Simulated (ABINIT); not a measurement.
Geometry relaxation of TiAl3 (part 3 of 3)

TiAl3 (I4/mmm, 4 atoms in the cell); Kohn-Sham DFT of a periodic cell, LDA, PseudoDojo NC SR LDA v0.4.1 standard, no spin polarisation (ABINIT 10.8.3); cutoff 1142.88 eV, 8×8×8 k-mesh, fermi-dirac of 0.05 eV. The structure derives from a Materials Project entry.

Geometry of the input (Å; fractional positions):
```
-1.9111  1.9111  4.2807
1.9111  -1.9111  4.2807
1.9111  1.9111  -4.2807
Ti 0.0000  0.0000  0.0000
Al 0.2500  0.7500  0.5000
Al 0.7500  0.2500  0.5000
Al 0.5000  0.5000  0.0000
```

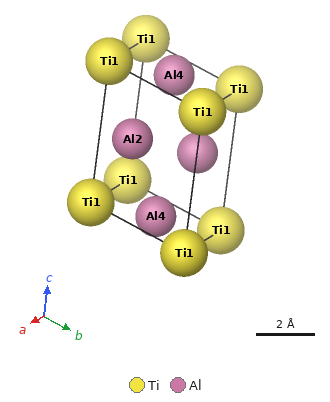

Fig. 1: The geometry at step 3 of the log (spheres-only view of the reduced cell, seen slightly off an axis; atoms are numbered from 1 in the order of the input).

## Output, continued
```
--------------------------------------------------------------------------------

---SELF-CONSISTENT-FIELD CONVERGENCE--------------------------------------------

--- !BeginCycle
iteration_state: {dtset: 1, itime: 5, icycle: 1, }
solver: {iscf: 7, nstep: 80, nline: 4, wfoptalg: 0, }
tolerances: {tolvrs: 1.00E-12, }
...

     iter   Etot(hartree)      deltaE(h)  residm     vres2
 ETOT  1  -66.497512000113    -6.650E+01 2.534E-05 4.209E-03
 ETOT  2  -66.497511076842     9.233E-07 2.383E-05 1.986E-02
 ETOT  3  -66.497512217484    -1.141E-06 2.179E-05 1.263E-05
 ETOT  4  -66.497512219491    -2.007E-09 2.199E-05 1.292E-07
 ETOT  5  -66.497512219518    -2.704E-11 2.017E-05 2.273E-07
 ETOT  6  -66.497512219541    -2.343E-11 2.008E-05 3.174E-09
 ETOT  7  -66.497512219544    -2.672E-12 1.837E-05 3.895E-11
 ETOT  8  -66.497512219539     4.576E-12 1.811E-05 2.300E-12
 ETOT  9  -66.497512219540    -9.805E-13 1.654E-05 2.050E-12
 ETOT 10  -66.497512219537     2.998E-12 1.615E-05 3.068E-14

 At SCF step   10       vres2   =  3.07E-14 < tolvrs=  1.00E-12 =>converged.

 Cartesian components of stress tensor (hartree/bohr^3)
  sigma(1 1)=  1.25562989E-07  sigma(3 2)=  0.00000000E+00
  sigma(2 2)=  1.25562989E-07  sigma(3 1)=  0.00000000E+00
  sigma(3 3)= -2.71144320E-07  sigma(2 1)=  0.00000000E+00

--- !ResultsGS
iteration_state: {dtset: 1, itime: 5, icycle: 1, }
comment   : Summary of ground state results
lattice_vectors:
- [ -3.5674102,   3.5674102,   8.0029467, ]
- [  3.5674102,  -3.5674102,   8.0029467, ]
- [  3.5674102,   3.5674102,  -8.0029467, ]
lattice_lengths: [   9.46044,    9.46044,    9.46044, ]
lattice_angles: [135.693, 135.693,  64.455, ] # degrees, (23, 13, 12)
lattice_volume:   4.0739530E+02
convergence: {deltae:  2.998E-12, res2:  3.068E-14, residm:  1.615E-05, diffor: null, }
etotal    :  -6.64975122E+01
entropy   :   0.00000000E+00
fermie    :   3.21109913E-01
cartesian_stress_tensor: # hartree/bohr^3
- [  1.25562989E-07,   0.00000000E+00,   0.00000000E+00, ]
- [  0.00000000E+00,   1.25562989E-07,   0.00000000E+00, ]
- [  0.00000000E+00,   0.00000000E+00,  -2.71144320E-07, ]
pressure_GPa:   1.9632E-04
xred      :
- [ -2.4398E-33,  -1.3257E-32,  -1.4320E-32, Ti]
- [  2.5000E-01,   7.5000E-01,   5.0000E-01, Al]
- [  7.5000E-01,   2.5000E-01,   5.0000E-01, Al]
- [  5.0000E-01,   5.0000E-01,  -1.1493E-17, Al]
cartesian_forces: # hartree/bohr
- [ -0.00000000E+00,  -0.00000000E+00,  -0.00000000E+00, ]
- [ -0.00000000E+00,  -0.00000000E+00,  -0.00000000E+00, ]
- [ -0.00000000E+00,  -0.00000000E+00,  -0.00000000E+00, ]
- [ -0.00000000E+00,  -0.00000000E+00,  -0.00000000E+00, ]
force_length_stats: {min:   0.00000000E+00, max:   0.00000000E+00, mean:   0.00000000E+00, }
...

 Integrated electronic density in atomic spheres:
 ------------------------------------------------
 Atom  Sphere_radius  Integrated_density
    1        2.00000          9.59698999
    2        2.00000          0.96813384
    3        2.00000          0.96813384
    4        2.00000          0.97837581

---OUTPUT-----------------------------------------------------------------------

 Cartesian coordinates (xcart) [bohr]
 -8.96750040730612E-32 -1.24982949051039E-32 -1.10134449034724E-32
  3.56741020232041E+00  6.66133814775094E-16  4.00147337482294E+00
  2.46058162605122E-16  3.56741020232041E+00  4.00147337482294E+00
 -4.09988178159950E-17 -4.09988178159950E-17  8.00294674964587E+00
 Reduced coordinates (xred)
 -2.43981909059739E-33 -1.32567289483084E-32 -1.43203743308951E-32
  2.50000000000000E-01  7.50000000000000E-01  5.00000000000000E-01
  7.50000000000000E-01  2.50000000000000E-01  5.00000000000000E-01
  5.00000000000000E-01  5.00000000000000E-01 -1.14925998107331E-17
 Cartesian forces (fcart) [Ha/bohr]; max,rms= 0.00000E+00 0.00000E+00 (free atoms)
 -0.00000000000000E+00 -0.00000000000000E+00 -0.00000000000000E+00
 -0.00000000000000E+00 -0.00000000000000E+00 -0.00000000000000E+00
 -0.00000000000000E+00 -0.00000000000000E+00 -0.00000000000000E+00
 -0.00000000000000E+00 -0.00000000000000E+00 -0.00000000000000E+00
 Gradient of E wrt nuclear positions in reduced coordinates (gred)
  0.00000000000000E+00  0.00000000000000E+00 -0.00000000000000E+00
  0.00000000000000E+00  0.00000000000000E+00 -0.00000000000000E+00
  0.00000000000000E+00  0.00000000000000E+00 -0.00000000000000E+00
  0.00000000000000E+00  0.00000000000000E+00 -0.00000000000000E+00
 Scale of Primitive Cell (acell) [bohr]
  9.46044331841309E+00  9.46044331841309E+00  9.46044331841309E+00
 Real space primitive translations (rprimd) [bohr]
 -3.56741020232041E+00  3.56741020232041E+00  8.00294674964587E+00
  3.56741020232041E+00 -3.56741020232041E+00  8.00294674964587E+00
  3.56741020232041E+00  3.56741020232041E+00 -8.00294674964587E+00
 Unitary Cell Volume (ucvol) [Bohr^3]=  4.07395303893912E+02
 Angles (23,13,12)= [degrees]
  1.35693277742385E+02  1.35693277742385E+02  6.44548907174228E+01
 Lengths [Bohr]
  9.46044331841309E+00  9.46044331841309E+00  9.46044331841309E+00
 Stress tensor in cartesian coordinates (strten) [Ha/bohr^3]
  1.25562989129833E-07  0.00000000000000E+00  0.00000000000000E+00
  0.00000000000000E+00  1.25562989127231E-07  0.00000000000000E+00
  0.00000000000000E+00  0.00000000000000E+00 -2.71144320256305E-07
 Total energy (etotal) [Ha]= -6.64975122195371E+01

 Difference of energy with previous step (new-old):
           Absolute (Ha)=-2.36865E-09
           Relative     =-3.56201E-11

--- Iteration: ( 6/50) Internal Cycle: (1/1)
--------------------------------------------------------------------------------

---SELF-CONSISTENT-FIELD CONVERGENCE--------------------------------------------

--- !BeginCycle
iteration_state: {dtset: 1, itime: 6, icycle: 1, }
solver: {iscf: 7, nstep: 80, nline: 4, wfoptalg: 0, }
tolerances: {tolvrs: 1.00E-12, }
...

     iter   Etot(hartree)      deltaE(h)  residm     vres2
 ETOT  1  -66.497512153970    -6.650E+01 1.429E-05 1.352E-03
 ETOT  2  -66.497511889707     2.643E-07 1.296E-05 5.785E-03
 ETOT  3  -66.497512220676    -3.310E-07 1.127E-05 1.112E-05
 ETOT  4  -66.497512221760    -1.084E-09 1.201E-05 1.580E-07
 ETOT  5  -66.497512221779    -1.894E-11 9.806E-06 3.607E-08
 ETOT  6  -66.497512221778     5.684E-13 1.126E-05 8.318E-11
 ETOT  7  -66.497512221776     2.245E-12 8.451E-06 2.471E-12
 ETOT  8  -66.497512221778    -2.160E-12 1.054E-05 2.247E-12
 ETOT  9  -66.497512221775     3.197E-12 7.242E-06 3.620E-13

 At SCF step    9       vres2   =  3.62E-13 < tolvrs=  1.00E-12 =>converged.

 Cartesian components of stress tensor (hartree/bohr^3)
  sigma(1 1)= -8.95777717E-09  sigma(3 2)=  0.00000000E+00
  sigma(2 2)= -8.95777717E-09  sigma(3 1)=  0.00000000E+00
  sigma(3 3)= -1.81128258E-07  sigma(2 1)=  0.00000000E+00

--- !ResultsGS
iteration_state: {dtset: 1, itime: 6, icycle: 1, }
comment   : Summary of ground state results
lattice_vectors:
- [ -3.5673554,   3.5673554,   8.0030793, ]
- [  3.5673554,  -3.5673554,   8.0030793, ]
- [  3.5673554,   3.5673554,  -8.0030793, ]
lattice_lengths: [   9.46051,    9.46051,    9.46051, ]
lattice_angles: [135.694, 135.694,  64.453, ] # degrees, (23, 13, 12)
lattice_volume:   4.0738955E+02
convergence: {deltae:  3.197E-12, res2:  3.620E-13, residm:  7.242E-06, diffor: null, }
etotal    :  -6.64975122E+01
entropy   :   0.00000000E+00
fermie    :   3.21114565E-01
cartesian_stress_tensor: # hartree/bohr^3
- [ -8.95777717E-09,   0.00000000E+00,   0.00000000E+00, ]
- [  0.00000000E+00,  -8.95777717E-09,   0.00000000E+00, ]
- [  0.00000000E+00,   0.00000000E+00,  -1.81128258E-07, ]
pressure_GPa:   1.9520E-03
xred      :
- [ -6.9558E-34,  -1.7814E-32,  -1.6332E-32, Ti]
- [  2.5000E-01,   7.5000E-01,   5.0000E-01, Al]
- [  7.5000E-01,   2.5000E-01,   5.0000E-01, Al]
- [  5.0000E-01,   5.0000E-01,  -1.1493E-17, Al]
cartesian_forces: # hartree/bohr
- [  3.46678127E-48,   3.80072774E-32,   1.69416624E-32, ]
- [ -1.04003438E-47,  -1.14021832E-31,  -5.08249873E-32, ]
- [  3.46678127E-48,   3.80072774E-32,   1.69416624E-32, ]
- [  3.46678127E-48,   3.80072774E-32,   1.69416624E-32, ]
force_length_stats: {min:   4.16121744E-32, max:   1.24836523E-31, mean:   6.24182617E-32, }
...

 Integrated electronic density in atomic spheres:
 ------------------------------------------------
 Atom  Sphere_radius  Integrated_density
    1        2.00000          9.59698009
    2        2.00000          0.96812758
    3        2.00000          0.96812758
    4        2.00000          0.97837226

---OUTPUT-----------------------------------------------------------------------

 Cartesian coordinates (xcart) [bohr]
 -1.19326985211674E-31  2.80637239041174E-33 -1.74295062157619E-32
  3.56735544639905E+00  6.66133814775094E-16  4.00153965612916E+00
 -4.20072612605740E-16  3.56735544639905E+00  4.00153965612916E+00
 -4.85087398378166E-16  4.03091021321959E-16  8.00307931225833E+00
 Reduced coordinates (xred)
 -6.95584266044199E-34 -1.78137772015658E-32 -1.63315114756619E-32
  2.50000000000000E-01  7.50000000000000E-01  5.00000000000000E-01
  7.50000000000000E-01  2.50000000000000E-01  5.00000000000000E-01
  5.00000000000000E-01  5.00000000000000E-01 -1.14925998107331E-17
 Cartesian forces (fcart) [Ha/bohr]; max,rms= 1.14022E-31 4.16122E-32 (free atoms)
  3.46678127424591E-48  3.80072774137839E-32  1.69416624270092E-32
 -1.04003438227377E-47 -1.14021832241352E-31 -5.08249872810276E-32
  3.46678127424591E-48  3.80072774137839E-32  1.69416624270092E-32
  3.46678127424591E-48  3.80072774137839E-32  1.69416624270092E-32
 Gradient of E wrt nuclear positions in reduced coordinates (gred)
 -2.71170936169723E-31 -7.91373139432744E-48 -5.78240769279507E-48
  8.13512808509168E-31  6.75401989969195E-47 -1.57823512766004E-46
 -2.71170936169723E-31 -7.91373139432744E-48 -5.78240769279507E-48
 -2.71170936169723E-31 -7.91373139432744E-48 -5.78240769279507E-48
 Scale of Primitive Cell (acell) [bohr]
  9.46051416362785E+00  9.46051416362785E+00  9.46051416362785E+00
 Real space primitive translations (rprimd) [bohr]
 -3.56735544639905E+00  3.56735544639905E+00  8.00307931225833E+00
  3.56735544639905E+00 -3.56735544639905E+00  8.00307931225833E+00
  3.56735544639905E+00  3.56735544639905E+00 -8.00307931225833E+00
 Unitary Cell Volume (ucvol) [Bohr^3]=  4.07389545808157E+02
 Angles (23,13,12)= [degrees]
  1.35694343219908E+02  1.35694343219908E+02  6.44532409828017E+01
 Lengths [Bohr]
  9.46051416362785E+00  9.46051416362785E+00  9.46051416362785E+00
 Stress tensor in cartesian coordinates (strten) [Ha/bohr^3]
 -8.95777717193486E-09  0.00000000000000E+00  0.00000000000000E+00
  0.00000000000000E+00 -8.95777717150117E-09  0.00000000000000E+00
  0.00000000000000E+00  0.00000000000000E+00 -1.81128257808159E-07
 Total energy (etotal) [Ha]= -6.64975122217750E+01

 Difference of energy with previous step (new-old):
           Absolute (Ha)=-2.23791E-09
           Relative     =-3.36541E-11

 At Broyd/MD step   6, gradients are converged :
  max grad (force/stress) = 1.8113E-05 < tolmxf= 2.0000E-05 ha/bohr (free atoms)

================================================================================

 ----iterations are completed or convergence reached----

 Mean square residual over all n,k,spin=   13.267E-09; max=  72.416E-07
 reduced coordinates (array xred) for    4 atoms
      -0.000000000000     -0.000000000000     -0.000000000000
       0.250000000000      0.750000000000      0.500000000000
       0.750000000000      0.250000000000      0.500000000000
       0.500000000000      0.500000000000     -0.000000000000
 rms dE/dt=  3.1312E-31; max dE/dt=  1.0847E-30; dE/dt below (all hartree)
    1       0.000000000000      0.000000000000      0.000000000000
    2       0.000000000000      0.000000000000      0.000000000000
    3       0.000000000000      0.000000000000      0.000000000000
    4       0.000000000000      0.000000000000      0.000000000000

 cartesian coordinates (angstrom) at end:
    1     -0.00000000000000     0.00000000000000    -0.00000000000000
    2      1.88776320414439     0.00000000000000     2.11752359311163
    3     -0.00000000000000     1.88776320414439     2.11752359311163
    4     -0.00000000000000     0.00000000000000     4.23504718622325

 cartesian forces (hartree/bohr) at end:
    1      0.00000000000000     0.00000000000000     0.00000000000000
    2     -0.00000000000000    -0.00000000000000    -0.00000000000000
    3      0.00000000000000     0.00000000000000     0.00000000000000
    4      0.00000000000000     0.00000000000000     0.00000000000000
 frms,max,avg= 4.1612174E-32 1.1402183E-31   0.000E+00  0.000E+00  0.000E+00 h/b

 cartesian forces (eV/Angstrom) at end:
    1      0.00000000000000     0.00000000000000     0.00000000000000
    2     -0.00000000000000    -0.00000000000000    -0.00000000000000
    3      0.00000000000000     0.00000000000000     0.00000000000000
    4      0.00000000000000     0.00000000000000     0.00000000000000
 frms,max,avg= 2.1397840E-30 5.8632384E-30   0.000E+00  0.000E+00  0.000E+00 e/A
 length scales=  9.460514163628  9.460514163628  9.460514163628 bohr
              =  5.006288495421  5.006288495421  5.006288495421 angstroms
 Fermi (or HOMO) energy (hartree) =   0.32111   Average Vxc (hartree)=  -0.39805
 Eigenvalues (hartree) for nkpt=  59  k points:
 kpt#   1, nband= 15, wtk=  0.00195, kpt=  0.0000  0.0000  0.0000 (reduced coord)
  -1.72777   -0.86932   -0.86932   -0.86655   -0.05624    0.21394    0.22398    0.26663
   0.27492    0.27492    0.35308    0.38955    0.38955    0.40683    0.41703
      occupation numbers for kpt#   1
   2.00000    2.00000    2.00000    2.00000    2.00000    2.00000    2.00000    2.00000
   2.00000    2.00000    0.00000    0.00000    0.00000    0.00000    0.00000
 prteigrs : prtvol=0 or 1, do not print more k-points.

--- !EnergyTerms
iteration_state     : {dtset: 1, itime: 6, icycle: 1, }
comment             : Components of total free energy in Hartree
kinetic             :  2.63856006608751E+01
hartree             :  1.88948380397228E+01
xc                  : -1.20942624202020E+01
Ewald energy        : -4.33310454463994E+01
psp_core            :  8.53981005476031E-01
local_psp           : -5.87721138677560E+01
non_local_psp       :  1.56589993053525E+00
internal            : -6.64971020977482E+01
'-kT*entropy'       : -4.10124026827372E-04
total_energy        : -6.64975122217750E+01
total_energy_eV     : -1.80948948946356E+03
band_energy         : -6.15003298577085E+00
...

 Cartesian components of stress tensor (hartree/bohr^3)
  sigma(1 1)= -8.95777717E-09  sigma(3 2)=  0.00000000E+00
  sigma(2 2)= -8.95777717E-09  sigma(3 1)=  0.00000000E+00
  sigma(3 3)= -1.81128258E-07  sigma(2 1)=  0.00000000E+00

-Cartesian components of stress tensor (GPa)         [Pressure=  1.9520E-03 GPa]
- sigma(1 1)= -2.63546903E-04  sigma(3 2)=  0.00000000E+00
- sigma(2 2)= -2.63546903E-04  sigma(3 1)=  0.00000000E+00
- sigma(3 3)= -5.32897733E-03  sigma(2 1)=  0.00000000E+00

== END DATASET(S) ==============================================================
================================================================================

 -outvars: echo values of variables after computation  --------
            acell      9.4605141636E+00  9.4605141636E+00  9.4605141636E+00 Bohr
           etotal     -6.6497512222E+01
            fcart      3.4667812742E-48  3.8007277414E-32  1.6941662427E-32
                      -1.0400343823E-47 -1.1402183224E-31 -5.0824987281E-32
                       3.4667812742E-48  3.8007277414E-32  1.6941662427E-32
                       3.4667812742E-48  3.8007277414E-32  1.6941662427E-32
            rprim     -3.7707838968E-01  3.7707838968E-01  8.4594549237E-01
                       3.7707838968E-01 -3.7707838968E-01  8.4594549237E-01
                       3.7707838968E-01  3.7707838968E-01 -8.4594549237E-01
           strten     -8.9577771719E-09 -8.9577771715E-09 -1.8112825781E-07
                       0.0000000000E+00  0.0000000000E+00  0.0000000000E+00
           xangst     -6.3145121177E-32  1.4850683133E-33 -9.2232974804E-33
                       1.8877632041E+00  3.5250283395E-16  2.1175235931E+00
                      -2.2229285336E-16  1.8877632041E+00  2.1175235931E+00
                      -2.5669719634E-16  2.1330658226E-16  4.2350471862E+00
             xred     -6.9558426604E-34 -1.7813777202E-32 -1.6331511476E-32
                       2.5000000000E-01  7.5000000000E-01  5.0000000000E-01
                       7.5000000000E-01  2.5000000000E-01  5.0000000000E-01
                       5.0000000000E-01  5.0000000000E-01 -1.1492599811E-17
 Calculation completed.
```

## Trajectory as extended XYZ (Å, eV, eV/Å), 6 frames, from step=0 to step=5
```
4
Lattice="-1.9111 1.9111 4.2807 1.9111 -1.9111 4.2807 1.9111 1.9111 -4.2807" Properties=species:S:1:pos:R:3:forces:R:3 step=0 energy=-1809.46274
Ti    0.0000    0.0000    0.0000    0.0000   0.0000   0.0000
Al    1.9111    0.0000    2.1403    0.0000   0.0000   0.0000
Al    0.0000    1.9111    2.1403    0.0000   0.0000   0.0000
Al    0.0000    0.0000    4.2807    0.0000   0.0000   0.0000
4
Lattice="-1.9033 1.9033 4.2654 1.9033 -1.9033 4.2654 1.9033 1.9033 -4.2654" Properties=species:S:1:pos:R:3:forces:R:3 step=1 energy=-1809.47746
Ti    0.0000    0.0000    0.0000    0.0000   0.0000   0.0000
Al    1.9033    0.0000    2.1327    0.0000   0.0000   0.0000
Al    0.0000    1.9033    2.1327    0.0000   0.0000   0.0000
Al    0.0000    0.0000    4.2654    0.0000   0.0000   0.0000
4
Lattice="-1.8871 1.8871 4.2336 1.8871 -1.8871 4.2336 1.8871 1.8871 -4.2336" Properties=species:S:1:pos:R:3:forces:R:3 step=2 energy=-1809.48947
Ti    0.0000    0.0000    0.0000    0.0000   0.0000   0.0000
Al    1.8871    0.0000    2.1168    0.0000   0.0000   0.0000
Al    0.0000    1.8871    2.1168    0.0000   0.0000   0.0000
Al    0.0000    0.0000    4.2336    0.0000   0.0000   0.0000
4
Lattice="-1.8878 1.8878 4.2350 1.8878 -1.8878 4.2350 1.8878 1.8878 -4.2350" Properties=species:S:1:pos:R:3:forces:R:3 step=3 energy=-1809.48949
Ti    0.0000    0.0000    0.0000    0.0000   0.0000   0.0000
Al    1.8878    0.0000    2.1175    0.0000   0.0000   0.0000
Al    0.0000    1.8878    2.1175    0.0000   0.0000   0.0000
Al    0.0000    0.0000    4.2350    0.0000   0.0000   0.0000
4
Lattice="-1.8878 1.8878 4.2350 1.8878 -1.8878 4.2350 1.8878 1.8878 -4.2350" Properties=species:S:1:pos:R:3:forces:R:3 step=4 energy=-1809.48949
Ti    0.0000    0.0000    0.0000    0.0000   0.0000   0.0000
Al    1.8878    0.0000    2.1175    0.0000   0.0000   0.0000
Al    0.0000    1.8878    2.1175    0.0000   0.0000   0.0000
Al    0.0000    0.0000    4.2350    0.0000   0.0000   0.0000
4
Lattice="-1.8878 1.8878 4.2350 1.8878 -1.8878 4.2350 1.8878 1.8878 -4.2350" Properties=species:S:1:pos:R:3:forces:R:3 step=5 energy=-1809.48949
Ti    0.0000    0.0000    0.0000    0.0000   0.0000   0.0000
Al    1.8878    0.0000    2.1175    0.0000   0.0000   0.0000
Al    0.0000    1.8878    2.1175    0.0000   0.0000   0.0000
Al    0.0000    0.0000    4.2350    0.0000   0.0000   0.0000
```

## Summary

| quantity | value |
| --- | --- |
| outcome | converged |
| space group (tolerance 0.01 Å) | I4/mmm (139) |
| electrons treated | 21 |
| free energy | −1809.4895 eV |
| Fermi energy | 8.738 eV |
| gap on the k-point mesh | none (metallic) |
| pressure | 0.00 GPa |
| final volume | 60.37 Å³ |
| largest force (length of the vector) at the end | under 0.001 eV/Å |
| final cell | a = 5.006 Å, b = 5.006 Å, c = 5.006 Å, α = 135.69°, β = 135.69°, γ = 64.45° |
| hardware | 4 threads of AMD EPYC (Zen 5), 32 GiB of memory available, shared host |
| wall time | 6.1 min (CPU time 24 min) |
| peak memory | 0.56 GiB |
